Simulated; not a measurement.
TaN: single-point calculation

The run: single-point calculation of TaN (slab, 10 atoms in the cell). Method and program: DFT PBEsol, scalar-relativistic, plane waves, PAW, no spin polarisation.

The structure derives from an entry of the Crystallography Open Database. It belongs to a series of runs on one base structure; here: (1 0 0) slab cut from the bulk. Figures and captions count atoms from 1; the log counts them from 0 in places.

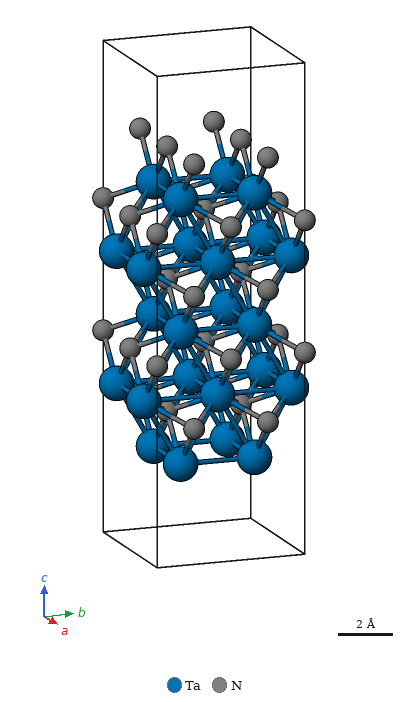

**Figure 1.** The structure (ball-and-stick view of the 2 × 2 repeat of the cell, with the vacuum cut short, seen slightly off an axis). Near neighbours in the crystal (not all of them lie inside the picture): Ta has 2 N at 2.22 Å and 6 Ta at 2.87 to 2.92 Å; N has 6 Ta at 2.22 Å; Ta has 6 N at 2.22 Å and 8 Ta at 2.87 to 2.92 Å; Ta has 6 N at 2.22 Å and 6 Ta at 2.87 to 2.92 Å; N has 2 Ta at 2.22 Å.

## Key numbers

| quantity | value |
| --- | --- |
| outcome | converged |
| electrons treated | 90 |
| free energy | −50930.3660 eV |
| work function, top face | 8.40 eV |
| work function, bottom face | 4.83 eV |
| Fermi energy | 6.059 eV |
| gap on the k-point mesh | none (metallic) |
| work function (upper face) | 8.40 eV |
| largest force (length of the vector) | 5.092 eV/Å |
| hardware | 1 thread of Arm Neoverse V2, 112 GiB of memory available, shared host |
| wall time | 92 s |
| peak memory | 0.65 GiB |

## Notes

The program warns: the exchange-correlation potential is rough where the density is thin. Spin–orbit coupling is left out, which matters for Ta.

## The input
```yaml
crystal:
  lattice:
    - [2.8707276426, 0.0, 0.0]
    - [0.0, 2.9239890448, 0.0]
    - [0.0, 0.0, 26.8171610347]
  atoms:
    - { symbol: Ta, position: [0.5, 0.5, 0.2796716621] }
    - { symbol: "N", position: [0.0, 0.5, 0.3426226158] }
    - { symbol: Ta, position: [0.5, 0.0, 0.3740980926] }
    - { symbol: "N", position: [0.0, 0.0, 0.4370490463] }
    - { symbol: Ta, position: [0.5, 0.5, 0.4685245232] }
    - { symbol: "N", position: [0.0, 0.5, 0.5314754768] }
    - { symbol: Ta, position: [0.5, 0.0, 0.5629509537] }
    - { symbol: "N", position: [0.0, 0.0, 0.6259019074] }
    - { symbol: Ta, position: [0.5, 0.5, 0.6573773842] }
    - { symbol: "N", position: [0.0, 0.5, 0.7203283379] }
basis:
  ecutwfc: 420
kpoints:
  mp_grid: { grid: [12, 12, 1] }
hamiltonian:
  xc: pbesol
scf:
  occupations: { method: gaussian, width: 0.1 }
output:
  forces: true
  stress: true
  eigenvalues: true
  write_density: true
  write_potential: true
  elf: true
  volumetric_format: npy
efield:
  axis: 3
  dipole_correction: true
  ramp_width: 0.04
```

Launched with:
```bash
dft run input.yaml --threads 1 --pin off --max-ram 2560MiB --backend cpu --events-out ev --progress --plain --runs-dir out
```

## What the program printed
```
Engine: dft, aarch64-unknown-linux-gnu
Pseudopotentials: kind: paw
Pseudopotential: Ta, paw, valence charge 13, recommended cutoff 420 eV (normal), Ta.paw
Pseudopotential: N, paw, valence charge 5, recommended cutoff 420 eV (normal), N.paw
Functional definition: PBEsol
  exchange = pbesol_x
  correlation = pbesol_c
Crystal: 10 atoms, lattice volume = 225.103 Å³
Basis set: ecut = 420 eV, 4341 PW (Γ), exchange–correlation on 40×40×360 points (8 copies of the dense FFT grid, shifted against one another)
Bands: 55, of which v1, the nominal top of the filled ones, is band 45 counted from 1 (44 counted from 0)
Symmetry: 4 space group operations
Space group: Pmm2 (ITA 25), of the structure as read, at distance tolerance 6.1e-5 Å
k-points: 49 of 144
Non-local potential: Ta, projectors of the file, l = 0: 3, l = 1: 2, l = 2: 2, l = 3: 1
Non-local potential: N, projectors of the file, l = 0: 2, l = 1: 2, l = 2: 1
PAW form: soft (Blöchl's): semilocal exchange-correlation on the pseudo side does not see the compensation charge
PAW frozen core: Ta, regenerated for the run's functional, and the local potential with it (the file was generated under x = pbe(κ = 0.804, μ = 0.2195149727645171), c = pbe(β = 0.06672455060314922))
PAW frozen core: N, regenerated for the run's functional, and the local potential with it (the file was generated under x = pbe(κ = 0.804, μ = 0.2195149727645171), c = pbe(β = 0.06672455060314922))
PAW one-centre angular grid: Ta, 590 points (default); XC on 64 Gauss nodes
PAW one-centre angular grid: N, 110 points (default); XC on 64 Gauss nodes
Initial density: superposition of atomic densities (neutral atoms: chi_scale 0, normalization atom), corrected by the library's trained network
Initial wavefunctions: pseudopotential atomic-orbital guess
Functional: x = pbesol(κ = 0.804, μ = 0.12345679012345678), c = pbesol(β = 0.046)
SCF iter   1: F=—  HF=-50930.722389 eV  |F-HF|=—  |Δ(HF+E_count)|=         —  Δρ=1.95e-2  dr2=1.09e1  ethr=1.77e-3  p=-0.157 e·Å  D=-1.26e-1 V/Å  ΔV_dip=3.38 eV  dr2_dipole=2.71e0  V_vac-E_F(+/−)=8.74/5.36 eV  ⟨swp⟩=9.3  Hψ=13971  notcnv=0
efield: sawtooth ramp at fractional position 0.9800 (placed from the atoms, in the widest stretch of the axis that holds none; the zero of the levels goes with the place), width 0.0400; the density the first Hamiltonian is built on has a dipole p = -0.157 e·Å; the dipole correction subtracts the counter field D = -1.26e-1 V/Å, which shifts the + side's vacuum level by +3.38 eV against the − side's; the planar-averaged density in the ramp window peaks in size at 8.7e-5 e/Å³
preconditioner: auto → LDOS  [metal: Δε(μ)=0.001 eV  Ē_g=8.655 eV  σ=0.100 eV  W_gap=0.01  n_scr=46 (ndim 8)  ℏωp=17.5 eV  f_vac=0.446  D(μ)=4.94/eV (n_scr^D=16)  β→1.0]
SCF iter   2: F=—  HF=-50930.535789 eV  |F-HF|=—  |Δ(HF+E_count)|=   1.87e-1  Δρ=1.94e-2  dr2=1.43e0  ethr=1.77e-3  p=-0.159 e·Å  D=-1.28e-1 V/Å  ΔV_dip=3.43 eV  dr2_dipole=8.67e-2  V_vac-E_F(+/−)=8.37/4.94 eV  ⟨swp⟩=3.5  Hψ=4892  notcnv=0  defer=191
SCF iter   3: F=—  HF=-50930.377788 eV  |F-HF|=—  |Δ(HF+E_count)|=   1.58e-1  Δρ=5.07e-3  dr2=7.97e-2  ethr=1.59e-3  p=-0.161 e·Å  D=-1.30e-1 V/Å  ΔV_dip=3.48 eV  dr2_dipole=1.35e-2  V_vac-E_F(+/−)=8.42/4.94 eV  ⟨swp⟩=2.4  Hψ=4046  notcnv=0  defer=190
SCF iter   4: F=—  HF=-50930.370462 eV  |F-HF|=—  |Δ(HF+E_count)|=   7.33e-3  Δρ=3.39e-3  dr2=6.05e-2  ethr=8.86e-5  p=-0.163 e·Å  D=-1.31e-1 V/Å  ΔV_dip=3.51 eV  dr2_dipole=1.09e-2  V_vac-E_F(+/−)=8.42/4.91 eV  ⟨swp⟩=3.1  Hψ=5641  notcnv=0  defer=174
SCF iter   5: F=—  HF=-50930.365603 eV  |F-HF|=—  |Δ(HF+E_count)|=   4.86e-3  Δρ=1.62e-3  dr2=1.80e-2  ethr=6.73e-5  p=-0.163 e·Å  D=-1.31e-1 V/Å  ΔV_dip=3.51 eV  dr2_dipole=5.48e-3  V_vac-E_F(+/−)=8.42/4.90 eV  ⟨swp⟩=2.0  Hψ=3502  notcnv=0  defer=174
SCF iter   6: F=—  HF=-50930.366485 eV  |F-HF|=—  |Δ(HF+E_count)|=   8.81e-4  Δρ=1.12e-3  dr2=4.01e-3  ethr=2.00e-5  p=-0.164 e·Å  D=-1.32e-1 V/Å  ΔV_dip=3.54 eV  dr2_dipole=4.26e-4  V_vac-E_F(+/−)=8.40/4.86 eV  ⟨swp⟩=2.0  Hψ=3390  notcnv=0  defer=174
SCF iter   7: F=—  HF=-50930.366054 eV  |F-HF|=—  |Δ(HF+E_count)|=   4.30e-4  Δρ=3.72e-4  dr2=5.15e-4  ethr=4.45e-6  p=-0.165 e·Å  D=-1.32e-1 V/Å  ΔV_dip=3.55 eV  dr2_dipole=4.36e-5  V_vac-E_F(+/−)=8.40/4.85 eV  ⟨swp⟩=2.7  Hψ=3687  notcnv=0  defer=174
SCF iter   8: F=—  HF=-50930.366040 eV  |F-HF|=—  |Δ(HF+E_count)|=   1.47e-5  Δρ=1.09e-4  dr2=5.45e-5  ethr=5.72e-7  p=-0.165 e·Å  D=-1.33e-1 V/Å  ΔV_dip=3.56 eV  dr2_dipole=1.84e-5  V_vac-E_F(+/−)=8.40/4.84 eV  ⟨swp⟩=2.8  Hψ=4140  notcnv=0  defer=174
SCF iter   9: F=—  HF=-50930.365999 eV  |F-HF|=—  |Δ(HF+E_count)|=   4.10e-5  Δρ=4.99e-5  dr2=7.45e-6  ethr=6.06e-8  p=-0.165 e·Å  D=-1.33e-1 V/Å  ΔV_dip=3.57 eV  dr2_dipole=1.16e-6  V_vac-E_F(+/−)=8.40/4.84 eV  ⟨swp⟩=2.3  Hψ=3795  notcnv=0  defer=172
SCF iter  10: F=—  HF=-50930.366000 eV  |F-HF|=—  |Δ(HF+E_count)|=   9.12e-7  Δρ=9.38e-6  dr2=6.15e-7  ethr=8.28e-9  p=-0.166 e·Å  D=-1.33e-1 V/Å  ΔV_dip=3.57 eV  dr2_dipole=8.05e-8  V_vac-E_F(+/−)=8.40/4.83 eV  ⟨swp⟩=2.5  Hψ=4025  notcnv=0  defer=172
SCF iter  11: F=-50930.366000 eV  HF=-50930.366000 eV  |F-HF|=1.18e-7  |Δ(HF+E_count)|=   8.47e-8  Δρ=4.95e-6  dr2=8.68e-8  ethr=1.11e-10  p=-0.166 e·Å  D=-1.33e-1 V/Å  ΔV_dip=3.57 eV  dr2_dipole=2.63e-9  V_vac-E_F(+/−)=8.40/4.83 eV  ⟨swp⟩=28.2  Hψ=28913  notcnv=0
SCF 1 converged in 11 iterations: F = -50930.366000 eV  dr2 = 8.68e-8
  greatest PAW one-centre occupation: 1.000 electrons in one spin orbital (limit 2), on the Ta atom at site 6 (counted from 0), in its partial waves of l = 0
```

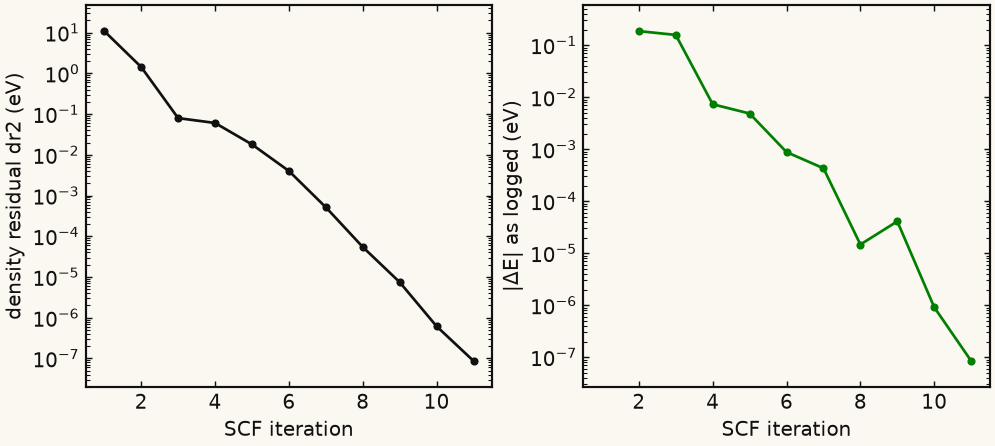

**Figure 2.** Convergence of the self-consistent field: density residual dr2 and size of the energy change against the SCF iteration. The residual falls at every step.

```
WARN: The output density's exchange-correlation potential varies sharply where the density is thin. Do not read a vacuum level from v_tot or v_xc, or from such a field of the output density. On a cell that repeats whose density bears no net charge and no dipole along the vacuum's axis use v_es (v_loc + v_h of the components); under efield.dipole_correction with no amplitude use v_es + v_field, which holds any external_charges[].barrier, or the levels of the report's work_function block, which leave it out; under a non-zero efield.amplitude the vacuum is tilted and has no level; on a cell that repeats and bears such a dipole with no correction it is tilted too, and efield.dipole_correction with no amplitude gives each side of its ramp a level where efield: is served; in a cell that repeats whose density bears a net charge (total_charge, or a fill off its count) it is curved and has none; of a slab under crystal.periodic whose density bears no net charge use v_es, which has a level on each side, short of where the two are joined; of another it falls or rises all the way out and has none; of a slab beside external_charges read slab_vacuum_level instead, which it has where they leave it neutral. The grid or the basis barely resolves most such structure, and the values can differ between equally converged runs; as a rule a tighter scf.convergence.dr2_threshold does not remove it. Where the density itself ripples (under the LDA too) a higher basis.ecutwfc lessens it. The files hold the spikes' plane waves up to the density's cutoff. Files: v_tot_of_output_density and the like, and their columns of v_z.tsv (output.write_potential); v_xc_of_output_density and the like, and their columns of v_comp_z.tsv (output.write_potential_components). Measured: with its Gaussian average of σ = 0.25 Å subtracted twice, the exchange-correlation potential is over 0.1 eV at 58 of the grid points where the equally averaged density (valence and model cores) is under 1e-3 e/Å³, and 0.297 eV at the most among them, at an averaged density of 5.5e-8 e/Å³. The input density's (outcome.potential() and, of a run that writes arrays, v_tot and v_xc) is over 0.1 eV, so measured, at 833 points of its own thin density, 0.227 eV at the most. See output.write_potential in the manual, Limitations
SCF converged after 11 iterations
Free energy (F): -50930.366000 eV
Harris-Foulkes:  -50930.366000 eV  (|F-HF|=1.18e-7)
Internal energy: -50930.340427 eV  (E = F + TS)
E sigma→0 (E₀):  -50930.353214 eV
Entropy (-TS):   -0.025573 eV (-2.557 meV/atom)
Fermi energy:    6.058808 eV
Dipole field:    D = -0.133205 V/Å  (p = -0.165706 e·Å, saw-weighted, corrected)
Work function:   Φ+ = 8.4049 eV   Φ− = 4.8327 eV
Levels:          The Fermi level and band energies are counted from a zero that moves with the ramp; work functions are not
--- Per-component energies (eV) ---
  E_band       = -1489.256943
  E_kinetic    = 2478.539205
  E_local      = -110453.002231  (includes V_loc(G=0)·N_el)
  E_nonlocal   = 314.376650
  E_hartree    = 54122.606295
  E_xc         = -1381.993736
  E_vxc        = -1398.308514  (∫ρ·V_xc dr)
  E_paw        = -41974.405144  (= ΣΔE_a)
  E_vpaw       = -671.609279  (= ΣTr[D̂ρ^β])
  E_aug_tail   = 0.000934  (compensation charges beyond the density's cutoff)
  E_efield     = 0.011036  (sawtooth field / dipole correction)
  E_vefield    = -4.475368  (∫n·V_field dr)
  E_ewald      = 45962.317836
  E_core_change = 1.208726  (= ΣΔE_core)
  E_smearing   = -0.025573  (= −TS)
  E_closure    = 0.000000  (closes the sum)
  Σ components = -50930.366000   (vs F -50930.366000, Δ=0.00e0)
--- Forces (eV/Å), atoms counted from 1 ---
  atom   1  Ta     0.00000000     0.00000000     0.22747716
  atom   2  N      0.00000000     0.00000000    -0.04255503
  atom   3  Ta     0.00000000     0.00000000    -0.22266761
  atom   4  N      0.00000000     0.00000000    -0.08043363
  atom   5  Ta     0.00000000     0.00000000     0.20234214
  atom   6  N      0.00000000     0.00000000    -0.21661182
  atom   7  Ta     0.00000000     0.00000000    -0.37278710
  atom   8  N      0.00000000     0.00000000    -0.60690098
  atom   9  Ta     0.00000000     0.00000000     5.09178023
  atom  10  N      0.00000000     0.00000000    -3.97969471
  max |Σ_I F_I| component: 5.14e-5 eV/Å
--- Stress (GPa, compression-positive) ---
       -4.961058       0.000000       0.000000
        0.000000      -2.754085       0.000000
        0.000000       0.000000      -3.797858
  P = ⅓ Tr σ = -3.8377 GPa (-38.377 kbar)
--- Band table (eV; the first three rows and the last of 49) ---
  k-point 0: bands = ["-62.2916", "-62.1740", "-62.1657", "-62.0147", "-61.8899", "-29.3503", "-29.0566", "-28.7628", "-28.5874", "-28.5715", "-28.5031", "-28.4733", "-28.4251", "-28.3605", "-28.3150", "-28.2201", "-28.2151", "-28.2042", "-28.1708", "-28.0346", "-11.4403", "-10.8664", "-10.1611", "-9.5343", "-6.3761", "-2.0696", "-1.4019", "-0.3859", "0.8122", "1.0565", "1.5616", "1.6912", "2.0947", "2.1256", "2.2402", "2.4557", "2.5733", "2.6516", "2.8574", "2.9147", "2.9247", "2.9331", "3.7644", "5.6209", "5.6706", "6.0776", "6.6452", "8.8530", "8.9277", "9.0790", "9.2539", "9.2892", "9.5921", "9.6517", "9.8516"]
  k-point 1: bands = ["-62.2884", "-62.1713", "-62.1636", "-62.0119", "-61.8873", "-29.3337", "-29.0540", "-28.7778", "-28.6137", "-28.5812", "-28.5214", "-28.4684", "-28.4661", "-28.4095", "-28.3102", "-28.2637", "-28.2470", "-28.2167", "-28.1654", "-28.0298", "-11.3351", "-10.7748", "-10.0866", "-9.4748", "-6.3494", "-1.9818", "-1.3517", "-0.4050", "0.6953", "1.0552", "1.3631", "1.5299", "2.0066", "2.1336", "2.1608", "2.2359", "2.3363", "2.7206", "2.7935", "2.9235", "3.2737", "3.5484", "3.8508", "5.6684", "5.7497", "6.0397", "6.4187", "8.4642", "8.6250", "8.8347", "8.9262", "9.2369", "9.4419", "9.6551", "9.6589"]
  k-point 2: bands = ["-62.2796", "-62.1636", "-62.1576", "-62.0042", "-61.8803", "-29.2888", "-29.0617", "-28.8423", "-28.7121", "-28.5963", "-28.5736", "-28.5642", "-28.5145", "-28.4550", "-28.3813", "-28.3353", "-28.2968", "-28.2076", "-28.1697", "-28.0166", "-11.0395", "-10.5204", "-9.8857", "-9.3217", "-6.2757", "-1.7666", "-1.2660", "-0.5273", "0.3153", "0.7007", "1.0423", "1.4338", "1.5389", "1.9394", "1.9619", "2.0612", "2.4491", "2.6124", "3.1305", "3.4405", "3.6467", "4.1149", "4.3888", "5.6747", "5.7734", "5.9604", "6.2706", "7.8372", "8.1350", "8.1682", "8.4007", "8.7260", "8.8950", "9.4211", "9.5516"]
  k-point 48: bands = ["-62.1919", "-62.0865", "-62.0802", "-61.9210", "-61.8014", "-29.3384", "-29.2497", "-29.2456", "-29.1611", "-29.0913", "-29.0002", "-28.9765", "-28.9374", "-28.8520", "-28.7932", "-28.7033", "-28.5723", "-28.5081", "-28.3854", "-28.1185", "-9.6465", "-9.6427", "-9.5203", "-9.3880", "-5.3690", "-1.2820", "-1.2335", "-1.1576", "-1.1418", "-0.8642", "-0.8193", "-0.5054", "-0.4437", "0.4469", "0.8640", "1.5493", "1.6923", "3.5031", "4.0896", "4.4967", "5.1300", "5.3549", "5.4063", "5.5135", "6.2280", "7.7857", "7.9590", "9.3168", "9.3672", "10.3328", "10.4551", "11.0674", "11.1127", "11.4476", "11.5057"]
```

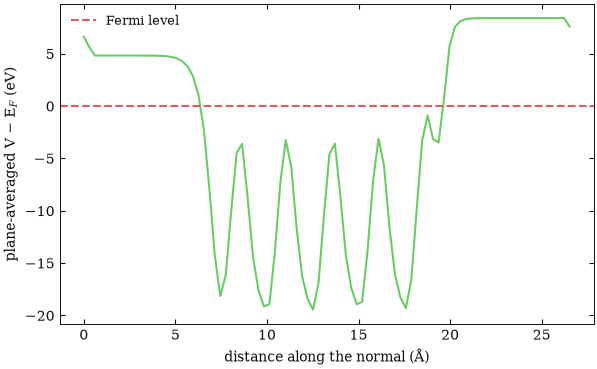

**Figure 3.** Plane average of the electrostatic potential energy of an electron across the cell, from the Fermi level. The vacuum level lies 8.40 eV above the Fermi level on the upper side and 4.83 eV on the lower.

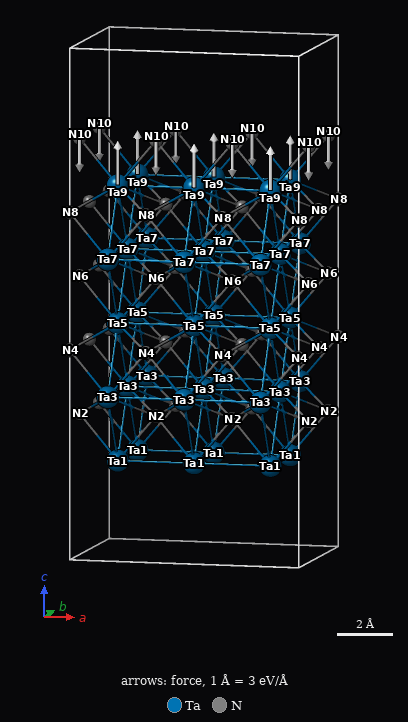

**Figure 4.** Forces on the atoms as white arrows (ball-and-stick view of the 3 × 2 repeat of the cell, with the vacuum cut short, seen slightly off an axis; atoms are numbered from 1 in the order of the input); the smallest are left out. The largest act on Ta9 (5.09 eV/Å); N10 (3.98 eV/Å). The geometry is not a stationary point of this energy.

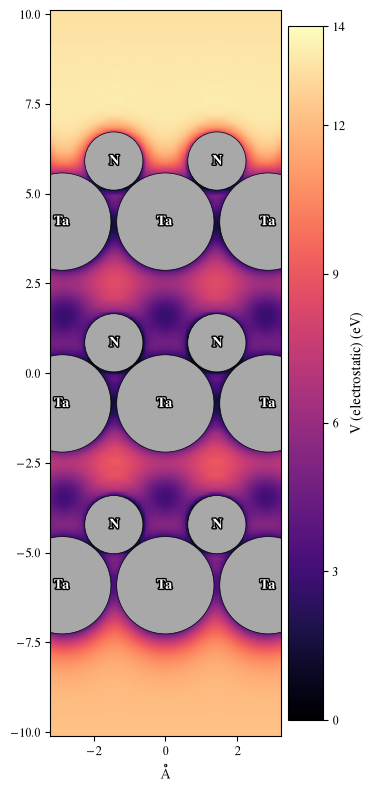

**Figure 5.** Electrostatic potential energy of an electron on the (010) plane of the calculation cell, a cut from vacuum to vacuum. Grey discs, where drawn, cover atomic cores. The fields are those of the smooth PAW valence density.
